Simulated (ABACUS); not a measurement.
# Sn (Immm) in ABACUS: reference runs

How does Sn come out in PBEsol? The cell is run as given and disturbed.

Program: ABACUS 3.10.1. These are calculated values, not measurements. Logs are shortened: lines on timing, memory, paths and dates and some standing lists are left out, and cuts for length are marked.

## Step 1: The crystal as given

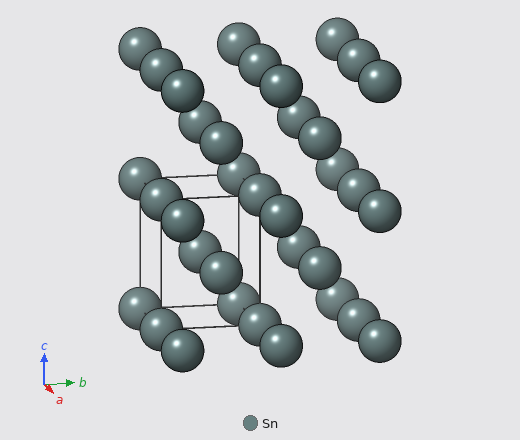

The structure, seen slightly off an axis (tin teal).

This isn't the form of Sn at room conditions, which is tetragonal (white tin).

## Step 2: Single point, PBEsol

INPUT

```
INPUT_PARAMETERS
suffix              Sn
calculation         scf
basis_type          pw
pseudo_dir          ./
symmetry            1
dft_functional      pbesol
ecutwfc             73
pseudo_rcut         7
nspin               1
nbands              11
ks_solver           dav
smearing_method     fd
smearing_sigma      0.00367493
scf_thr             1e-08
scf_nmax            100
mixing_type         broyden
mixing_beta         0.7
cal_force           1
cal_stress          1
kpar                4
```

STRU

```
ATOMIC_SPECIES
Sn 118.7100 Sn.upf

LATTICE_CONSTANT
1.8897261246

LATTICE_VECTORS
-1.7265390000 1.7755470000 2.3383420000
1.7265390000 -1.7755470000 2.3383420000
1.7265390000 1.7755470000 -2.3383420000

ATOMIC_POSITIONS
Direct

Sn
0.0
1
0.0000000000 0.0000000000 0.0000000000 1 1 1
```

KPT

```
K_POINTS
0
Gamma
11 11 11 0 0 0
```

Potentials or basis: PseudoDojo NC SR 0.4.1 PBEsol standard, plane waves.

Run with:

```bash
> OMP_NUM_THREADS=1 mpirun -np 4 abacus > log
```

running log:

```text
ABACUS v3.10.1

               Atomic-orbital Based Ab-initio Computation at UStc

 ------------------------------------------------------------------------------------

 READING GENERAL INFORMATION
                           global_out_dir = OUT.Sn/
                           global_in_card = INPUT
                               pseudo_dir = ./
                              orbital_dir =
                                    DSIZE = 4
                                    GSIZE = 1

 READING UNITCELL INFORMATION
                                    ntype = 1
                  lattice constant (Bohr) = 1.88973
              lattice constant (Angstrom) = 1

 READING ATOM TYPE 1
                               atom label = Sn
                      L=0, number of zeta = 1
                      L=1, number of zeta = 1
                      L=2, number of zeta = 1
             number of atom for this type = 1

                        TOTAL ATOM NUMBER = 1
DIRECT COORDINATES
    atom                   x                   y                   z     mag                  vx                  vy                  vz
taud_Sn1            0.0000000000        0.0000000000        0.0000000000  0.0000        0.0000000000        0.0000000000        0.0000000000

                          Volume (Bohr^3) = 193.497
                             Volume (A^3) = 28.6732

 Lattice vectors: (Cartesian coordinate: in unit of a_0)
             -1.72654            +1.77555            +2.33834
             +1.72654            -1.77555            +2.33834
             +1.72654            +1.77555            -2.33834
 Reciprocal vectors: (Cartesian coordinate: in unit of 2 pi/a_0)
                   +0           +0.281603           +0.213827
            +0.289597                  +0           +0.213827
            +0.289597           +0.281603                  +0
 The esolver type has been set to : ksdft_pw

                PAO radial cut off (Bohr) = 7

 Read in pseudopotential file is Sn.upf
                     pseudopotential type = NC
          exchange-correlation functional = PBESOL
                 nonlocal core correction = 1
                        valence electrons = 14
                                     lmax = 2
                           number of zeta = 3
                     number of projectors = 6
                           L of projector = 0
                           L of projector = 0
                           L of projector = 1
                           L of projector = 1
                           L of projector = 2
                           L of projector = 2
     initial pseudo atomic orbital number = 9

 SETUP THE ELECTRONS NUMBER
            electron number of element Sn = 14
      total electron number of element Sn = 14
            AUTOSET number of electrons:  = 14
                           occupied bands = 7
                                   NBANDS = 11
                                   NLOCAL = 9

%%%%%%%%%%%%%%%%%%%%%%%%%%%%%%%%%%%%%%%%%%%%%%%%%%%%%%%%%%%%%%%%%%%%%%%%%%%%%%%%%%%%%%%%%%%%%%%%%%%%%%%%%%
 Warning: the number of valence electrons in pseudopotential > 4 for Sn: [Kr] 4d10 5s2 5p2
 Pseudopotentials with additional electrons can yield (more) accurate outcomes, but may be less efficient.
 If you're confident that your chosen pseudopotential is appropriate, you can safely ignore this warning.
%%%%%%%%%%%%%%%%%%%%%%%%%%%%%%%%%%%%%%%%%%%%%%%%%%%%%%%%%%%%%%%%%%%%%%%%%%%%%%%%%%%%%%%%%%%%%%%%%%%%%%%%%%

 SETUP THE PLANE WAVE BASIS
 energy cutoff for charge/potential (unit:Ry) = 292
            fft grid for charge/potential = [ 36, 36, 36 ]
                        fft grid division = [ 1, 1, 1 ]
        big fft grid for charge/potential = [ 36, 36, 36 ]
                                     nbxx = 46656
                                     nrxx = 46656

 SETUP PLANE WAVES FOR CHARGE/POTENTIAL
                    number of plane waves = 16307
                         number of sticks = 965

 PARALLEL PW FOR CHARGE/POTENTIAL
     PROC   COLUMNS(POT)             PW
        1            965          16307
 --------------- sum -------------------
        1            965          16307
                            number of |g| = 2278
                                  max |g| = 26.4027
                                  min |g| = 0

----------- Double Check Mixing Parameters Begin ------------
mixing_type: broyden
mixing_beta: 0.7
mixing_gg0: 1
mixing_gg0_min: 0.1
mixing_ndim: 8
----------- Double Check Mixing Parameters End ------------

 LATTICE VECTORS: (CARTESIAN COORDINATE: IN UNIT OF A0)
             -1.72654            +1.77555            +2.33834
             +1.72654            -1.77555            +2.33834
             +1.72654            +1.77555            -2.33834
                       right hand lattice = 1
                                   NORM_A = 3.40608
                                   NORM_B = 3.40608
                                   NORM_C = 3.40608
                           ALPHA (DEGREE) = 119.085
                           BETA  (DEGREE) = 117.163
                           GAMMA (DEGREE) = 93.2893

 The lattice vectors have been changed (STRU_SIMPLE.cif)

(for optimal symmetric configuration:)
                             BRAVAIS TYPE = 9
                     BRAVAIS LATTICE NAME = 09. Orthorhombic I (body-centered)
                                    ibrav = 9
                                    IBRAV = 9
                                  BRAVAIS = BODY CENTERED ORTHORHOMBIC CELL
                       LATTICE CONSTANT A = 3.45308
                                B/A RATIO = 1.02839
                                C/A RATIO = 1.35435
Original cell was already a primitive cell.
                        ROTATION MATRICES = 8
              PURE POINT GROUP OPERATIONS = 8
                   SPACE GROUP OPERATIONS = 8
                                       C2 = 3
                                       C3 = 0
                                       C4 = 0
                                       C6 = 0
                                       S1 = 3
                                       S3 = 0
                                       S4 = 0
                                       S6 = 0
                              POINT GROUP = D_2h
                                       C2 = 3
                                       C3 = 0
                                       C4 = 0
                                       C6 = 0
                                       S1 = 3
                                       S3 = 0
                                       S4 = 0
                                       S6 = 0
               POINT GROUP IN SPACE GROUP = D_2h

 SETUP K-POINTS
                                    nspin = 1
                   Input type of k points = Monkhorst-Pack(Gamma)
                                   nkstot = 1331
                       right hand lattice = 1
(for reciprocal lattice: )
                             BRAVAIS TYPE = 10
                     BRAVAIS LATTICE NAME = 10. Orthorhombic F (face-centered)
                                    ibrav = 10
                       right hand lattice = 1
(for k-lattice: )
                             BRAVAIS TYPE = 10
                     BRAVAIS LATTICE NAME = 10. Orthorhombic F (face-centered)
                                    ibrav = 10
                       right hand lattice = 1
                        ROTATION MATRICES = 8
                               nkstot_ibz = 216
K-POINTS REDUCTION ACCORDING TO SYMMETRY
     IBZ    DIRECT_X    DIRECT_Y    DIRECT_Z  WEIGHT  ibz2bz
       1  0.00000000  0.00000000  0.00000000  0.0008       0
       2  0.00000000 -0.09090909  0.09090909  0.0030       1
       3  0.00000000 -0.18181818  0.18181818  0.0030       2
       4  0.00000000 -0.27272727  0.27272727  0.0030       3
       5  0.00000000 -0.36363636  0.36363636  0.0030       4
       6  0.00000000 -0.45454545  0.45454545  0.0030       5
[... 22 lines left out ...]
      29 -0.27272727  0.00000000  0.27272727  0.0030      33
      30 -0.27272727 -0.09090909  0.36363636  0.0060      34
[... 186 further k points ...]

                               nkstot now = 216
[... K-POINTS DIRECT COORDINATES: 216 rows ...]

           k-point number in this process = 54
       minimum distributed K point number = 54
[... stars of the k points ...]

[... K-POINTS CARTESIAN COORDINATES: 54 rows ...]

[... K-POINTS DIRECT COORDINATES: 54 rows ...]

 SETUP PLANE WAVES FOR WAVE FUNCTIONS
     energy cutoff for wavefunc (unit:Ry) = 73
              fft grid for wave functions = [ 36, 36, 36 ]
                    number of plane waves = 2909
                         number of sticks = 303

 PARALLEL PW FOR WAVE FUNCTIONS
     PROC   COLUMNS(POT)             PW
        1            303           2909
 --------------- sum -------------------
        1            303           2909

 SETUP NONLOCAL PSEUDOPOTENTIALS IN PLANE WAVE BASIS
 Sn non-local projectors:
 projector 1 L=0
 projector 2 L=0
 projector 3 L=1
 projector 4 L=1
 projector 5 L=2
 projector 6 L=2
      TOTAL NUMBER OF NONLOCAL PROJECTORS = 18

 Init Non-Local PseudoPotential table :
 Init Non-Local-Pseudopotential done.

                                     npwx = 2052

 Make real space PAO into reciprocal space.
       max mesh points in Pseudopotential = 701
     dq(describe PAO in reciprocal space) = 0.01
                                    max q = 1030

 number of pseudo atomic orbitals for Sn is 3
WARNING: norm of atomic wavefunction # 2 of atomic type Sn is 0.999796, renormalized
WARNING: norm of atomic wavefunction # 3 of atomic type Sn is 0.992683, renormalized

 -------------------------------------------
 SELF-CONSISTENT
 -------------------------------------------
                                 init_chg = atomic

 PW ALGORITHM --------------- ION=   1  ELEC=   1--------------------------------
 Notice: Threshold on eigenvalues was too large.
 hsover_error=0.14 > DRHO=0.00495731
 Origin diag ethr = 0.01
 New diag ethr = 3.54093e-05

 Density error is 0.00512848959804
                          Error Threshold = 3.54093461552e-05
----------------------------------------------------------
     Energy           Rydberg                 eV
----------------------------------------------------------
 E_KohnSham     -157.2572017909      -2139.5939958925
 E_Harris       -157.9053608252      -2148.4126519688
 E_Fermi        0.7599893177         10.3401851404
----------------------------------------------------------
[... 39 lines left out ...]
 Density error is 6.59582938594e-09
                          Error Threshold = 1.04987449183e-09
----------------------------------------------------------
     Energy           Rydberg                 eV
----------------------------------------------------------
 E_KohnSham     -157.2580449088      -2139.6054670993
 E_KS(sigma->0) -157.2579162533      -2139.6037166519
 E_Harris       -157.2582590434      -2139.6083805498
 E_band         -6.4945432110        -88.3627935763
 E_one_elec     -50.1404278038       -682.1955182896
 E_Hartree      34.3316930061        467.1066468703
 E_xc           -43.5842309507       -592.9938838771
 E_Ewald        -97.8648218495       -1331.5192109082
 E_entropy(-TS) -0.0002573109        -0.0035008947
 E_descf        0.0000000000         0.0000000000
 E_exx          0.0000000000         0.0000000000
 E_Fermi        0.7543645623         10.2636564171
----------------------------------------------------------

 charge density convergence is achieved
 final etot is -2139.6054671 eV
 EFERMI = 10.263656417 eV

 STATE ENERGY(eV) AND OCCUPATIONS    NSPIN == 1
 1/54 kpoint (Cartesian) = 0.0000 0.0000 0.0000 (2025 pws)
       1       -11.2159     0.00150263
       2       -11.2008     0.00150263
       3       -11.1807     0.00150263
       4       -11.1515     0.00150263
       5       -11.1172     0.00150263
       6      -0.509632     0.00150263
       7        17.2824    1.63387e-64
       8        17.4323    8.14312e-66
       9        17.8264    3.07407e-69
      10        21.1670        0.00000
      11        21.3830        0.00000
[... 53 lines left out ...]
 6/54 kpoint (Cartesian) = 0.0000 0.12800 -0.097194 (2042 pws)
       1       -11.2005     0.00601052
       2       -11.1989     0.00601052
       3       -11.1825     0.00601052
       4       -11.0832     0.00601052
       5       -11.0611     0.00601052
       6        3.14773     0.00601052
       7        6.21403     0.00601052
       8        15.5504    7.22564e-49
       9        16.2784    3.43314e-55
      10        19.9143    9.01124e-87
      11        20.5075        0.00000

[... levels at 48 further k points ...]

------------------------------------------------------------------------------------------
 TOTAL-FORCE (eV/Angstrom)
------------------------------------------------------------------------------------------
                       Sn1         0.0000000000         0.0000000000         0.0000000000
------------------------------------------------------------------------------------------

----------------------------------------------------------------
 TOTAL-STRESS (KBAR)
----------------------------------------------------------------
       -29.3334551627        -0.0000000000         0.0000000000
         0.0000000000       -45.7449515558         0.0000000000
        -0.0000000000         0.0000000000       -31.9998426602
----------------------------------------------------------------
 TOTAL-PRESSURE: -35.692750 KBAR

 --------------------------------------------
 !FINAL_ETOT_IS -2139.6054670992889442 eV
 --------------------------------------------
```

Run time: 11 s. Hardware: 4 MPI ranks of Intel Xeon 6975P-C (Granite Rapids), shared host; peak memory 0.32 GiB.

Results:

```yaml
Free_energy: -2139.6055 eV
Pressure: -3.6 GPa
Band_gap_on_the_k_mesh: none (metal or under the smearing width)
```

Stress tensor (GPa, compression positive):
```
-2.93  0.00  0.00
 0.00 -4.57  0.00
 0.00  0.00 -3.20
```

Levels at points of the mesh, in eV from the Fermi level:
```tsv
k point	band 5	band 6	band 7	band 8	band 9
(0.00, 0.00, 0.00)	-21.38	-10.77	7.02	7.17	7.56
```

## Step 3: Single point, PBEsol (cell strained at random at fixed volume)

INPUT is that of step 2.

STRU

```
ATOMIC_SPECIES
Sn 118.7100 Sn.upf

LATTICE_CONSTANT
1.8897261246

LATTICE_VECTORS
-1.6657680000 1.7656330000 2.2958090000
1.7444190000 -1.7990580000 2.3792620000
1.6823800000 1.8152120000 -2.3211890000

ATOMIC_POSITIONS
Direct

Sn
0.0
1
-0.0049540000 -0.0116520000 -0.0033020000 1 1 1
```

KPT is that of step 2.

Potentials or basis: PseudoDojo NC SR 0.4.1 PBEsol standard, plane waves.

Run with:

```bash
> OMP_NUM_THREADS=1 mpirun -np 4 abacus > log
```

running log:

```text
ABACUS v3.10.1

               Atomic-orbital Based Ab-initio Computation at UStc

 ------------------------------------------------------------------------------------

 READING GENERAL INFORMATION
                           global_out_dir = OUT.Sn/
                           global_in_card = INPUT
                               pseudo_dir = ./
                              orbital_dir =
                                    DSIZE = 4
                                    GSIZE = 1

 READING UNITCELL INFORMATION
                                    ntype = 1
                  lattice constant (Bohr) = 1.88973
              lattice constant (Angstrom) = 1

 READING ATOM TYPE 1
                               atom label = Sn
                      L=0, number of zeta = 1
                      L=1, number of zeta = 1
                      L=2, number of zeta = 1
             number of atom for this type = 1

                        TOTAL ATOM NUMBER = 1
DIRECT COORDINATES
    atom                   x                   y                   z     mag                  vx                  vy                  vz
taud_Sn1            0.9950460000        0.9883480000        0.9966980000  0.0000        0.0000000000        0.0000000000        0.0000000000

                          Volume (Bohr^3) = 193.497
                             Volume (A^3) = 28.6732

 Lattice vectors: (Cartesian coordinate: in unit of a_0)
             -1.66577            +1.76563            +2.29581
[... 282 lines left out ...]
 E_exx          0.0000000000         0.0000000000
 E_Fermi        0.7545632073         10.2663591198
----------------------------------------------------------

 charge density convergence is achieved
 final etot is -2139.6007533 eV
 EFERMI = 10.26635912 eV

 STATE ENERGY(eV) AND OCCUPATIONS    NSPIN == 1
 1/167 kpoint (Cartesian) = 0.0000 0.0000 0.0000 (2033 pws)
       1       -11.2263     0.00150263
       2       -11.2048     0.00150263
       3       -11.1807     0.00150263
       4       -11.1519     0.00150263
       5       -11.1186     0.00150263
       6      -0.514341     0.00150263
       7        17.0131    3.76197e-62
       8        17.3608    3.59027e-65
       9        18.0663    2.67409e-71
      10        21.1164        0.00000
      11        21.3098        0.00000
[... 53 lines left out ...]
 6/167 kpoint (Cartesian) = -0.0022655 0.12764 0.098178 (2038 pws)
       1       -11.2065     0.00300526
       2       -11.2029     0.00300526
       3       -11.1804     0.00300526
       4       -11.0912     0.00300526
       5       -11.0587     0.00300526
       6        3.17284     0.00300526
       7        6.21803     0.00300526
       8        15.5800    2.11110e-49
       9        16.2494    3.23309e-55
      10        19.9199    4.25145e-87
      11        20.5417        0.00000

[... levels at 161 further k points ...]

------------------------------------------------------------------------------------------
 TOTAL-FORCE (eV/Angstrom)
------------------------------------------------------------------------------------------
                       Sn1         0.0000000000         0.0000000000         0.0000000000
------------------------------------------------------------------------------------------

----------------------------------------------------------------
 TOTAL-STRESS (KBAR)
----------------------------------------------------------------
       -27.2681755439        -0.1613126930        -5.7942518424
        -0.1613126930       -44.7950970583         1.5646862667
        -5.7942518424         1.5646862667       -34.2894813962
----------------------------------------------------------------
 TOTAL-PRESSURE: -35.450918 KBAR

 --------------------------------------------
 !FINAL_ETOT_IS -2139.6007532768471719 eV
 --------------------------------------------
```

stdout:

```text
ABACUS v3.10.1

               Atomic-orbital Based Ab-initio Computation at UStc

%%%%%%%%%%%%%%%%%%%%%%%%%%%%%%%%%%%%%%%%%%%%%%%%%%%%%%%%%%%%%%%%%%%%%%%%%%%%%%%%%%%%%%%%%%%%%%%%%%%%%%%%%
 Warning: the number of valence electrons in pseudopotential > 4 for Sn: [Kr] 4d10 5s2 5p2
[... 30 lines left out ...]
 TOTAL-STRESS (KBAR)
----------------------------------------------------------------
       -27.2681755439        -0.1613126930        -5.7942518424
        -0.1613126930       -44.7950970583         1.5646862667
        -5.7942518424         1.5646862667       -34.2894813962
----------------------------------------------------------------
 TOTAL-PRESSURE: -35.450918 KBAR
```

Run time: 30 s. Hardware: 4 MPI ranks of Intel Xeon 6975P-C (Granite Rapids), shared host; peak memory 0.52 GiB.

What came out:

```
Free energy            : -2139.6008 eV
Pressure               : -3.5 GPa
Band gap on the k mesh : none (metal or under the smearing width)
```
